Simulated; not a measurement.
System: GaP, space group F-43m (No. 216).

Starting cell:
```
CELL_PARAMETERS angstrom
0.00000 2.72525 2.72525
2.72525 0.00000 2.72525
2.72525 2.72525 0.00000
ATOMIC_POSITIONS crystal
Ga 0.00000 0.00000 0.00000
P 0.75000 0.75000 0.75000
```

Method: periodic Kohn-Sham DFT of a crystal at fixed atoms, scaled to the stated factor times the given cell; pressure positive in compression. Level: PBEsol.

- method: frozen-core PAW
- relativity: scalar
- k mesh: 12×12×12
- occupations: Fermi–Dirac
- smearing width: 0.08 eV
- wave cutoff: 420 eV
- PAW set: soft_2

V(given) is 20.24 Å³/atom.

Predict the pressure against V/V(given). The V/V(given) takes the values 0.98, 1.00, 1.01, 1.04.

The pressure falls from 1.192 GPa at V/V(given) 0.98 to −3.510 GPa at 1.04, and changes sign near 0.99.

```tsv
V/V(given)	pressure (GPa)
0.98	1.192
1.00	-0.552
1.01	-1.354
1.04	-3.510
```

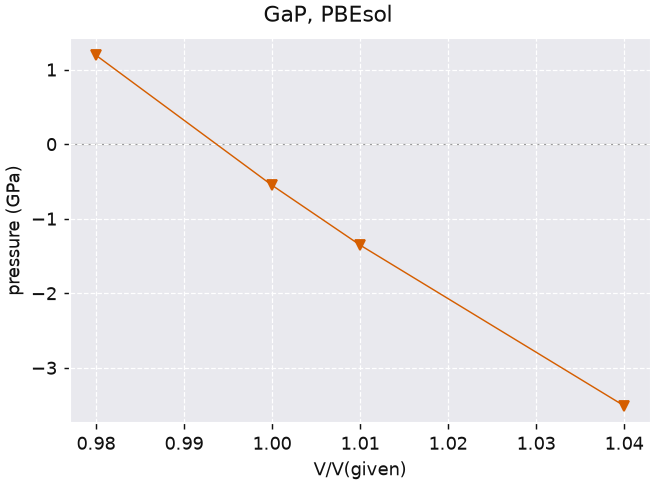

Caveats: PAW files made with PBE.

Cost: 4 timed runs behind this (inputs of 2 atoms) took 4.9 to 25 s of wall time each, on one thread of Arm Neoverse V2. Launch command: `dft run input.yaml --threads 1 --pin off --max-ram 3072MiB --backend cpu --events-out ev --progress --plain --runs-dir out`. The hosts were shared, and the program was a development build.
